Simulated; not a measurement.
Input

```
crystal:
  lattice:
    - [-4.0192481773, 4.0192481773, 4.0192481773]
    - [4.0192481773, -4.0192481773, 4.0192481773]
    - [4.0192481773, 4.0192481773, -4.0192481773]
  atoms:
    - { symbol: Ba, position: [0.5, 0.5, 0.5] }
    - { symbol: Ba, position: [0.0, 0.0, 0.5] }
    - { symbol: Ba, position: [0.0, 0.5, 0.0] }
    - { symbol: Ba, position: [0.5, 0.0, 0.0] }
    - { symbol: Ti, position: [0.0, 0.5, 0.5] }
    - { symbol: Ti, position: [0.5, 0.0, 0.5], spin: 0.333 }
    - { symbol: Ti, position: [0.5, 0.5, 0.0], spin: 0.333 }
    - { symbol: Ti, position: [0.0, 0.0, 0.0] }
    - { symbol: H, position: [0.5, 0.25, 0.75], spin: 0.333 }
    - { symbol: O, position: [0.0, 0.75, 0.75] }
    - { symbol: O, position: [0.0, 0.25, 0.25] }
    - { symbol: O, position: [0.5, 0.75, 0.25] }
    - { symbol: O, position: [0.25, 0.0, 0.25] }
    - { symbol: O, position: [0.75, 0.5, 0.25] }
    - { symbol: O, position: [0.75, 0.0, 0.75] }
    - { symbol: O, position: [0.25, 0.5, 0.75] }
    - { symbol: O, position: [0.75, 0.25, 0.5] }
    - { symbol: O, position: [0.25, 0.75, 0.5] }
    - { symbol: O, position: [0.25, 0.25, 0.0] }
    - { symbol: O, position: [0.75, 0.75, 0.0] }
  host:
    lattice:
      - [4.0192481773, 0.0, 0.0]
      - [0.0, 4.0192481773, 0.0]
      - [0.0, 0.0, 4.0192481773]
    atoms:
      - { symbol: Ba, position: [0.5, 0.5, 0.5] }
      - { symbol: Ti, position: [0.0, 0.0, 0.0] }
      - { symbol: O, position: [0.5, 0.0, 0.0] }
      - { symbol: O, position: [0.0, 0.5, 0.0] }
      - { symbol: O, position: [0.0, 0.0, 0.5] }
basis:
  ecutwfc: 420
  xc_grid: 2
kpoints:
  mp_grid: { grid: [3, 3, 3], shift: [0.0, 0.0, 0.0] }
hamiltonian:
  xc: pbe
scf:
  occupations: { method: gaussian, width: 0.01 }
output:
  forces: true
  stress: false
  eigenvalues: true
  populations: true
  charged_corrections: { defect_position: [0.5, 0.25, 0.75] }
  write_density: true
  write_potential: true
  elf: true
  volumetric_format: npy
magnetization:
  spin_polarized: true
relax:
  adjacent_minimum: "off"
  f_tol: 0.025
  max_steps: 45
```

Launched as:

```sh
dft run input.yaml --threads 2 --pin off --max-ram 5120MiB --backend cpu --events-out ev --progress --plain --runs-dir out
```

The fields are those of the run's last geometry, not of the input's.

Spin-polarised.

Theory: DFT PBE, scalar-relativistic, plane waves, PAW.

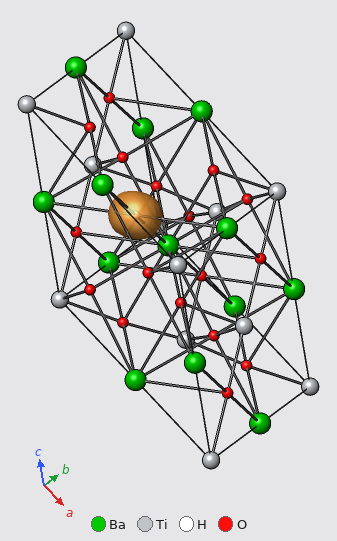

Ba4Ti4HO11 (cell with a defect). Isosurface of the ELF at 0.9 (orange), seen slightly off an axis. Only the valence region is drawn (cores and ρ < 0.01 e/Å³ removed). Sticks mark near contacts.

In a PAW calculation such maps are meaningful between the atoms, not at the nuclei.

Describe the localisation domains.

At this value the surface marks out one region around a hydrogen nucleus, counted in one cell of 20 atoms. Any copies at cell faces, edges or corners count once.

Values along some short contacts:
Ti–O (1.91 Å): the ELF peaks at about 0.80 in the valence shell of O, 0.6 Å from its nucleus, and is about 0.20 at the midpoint: no localised pair shows between them. Ti–H (2.11 Å): the ELF climbs to about 1 towards the hydrogen.

Does the calculation make it a metal, or give it a gap?

It is gapless in this calculation (a metal or semimetal).

Cost: a run of the PBE relaxation behind this (20 atoms in its input) needed 62 s of wall time on 2 threads of Intel Xeon 6975P-C (Granite Rapids), with a peak memory of 0.91 GiB. The machine was shared, so the time is rough. The program was a development build.
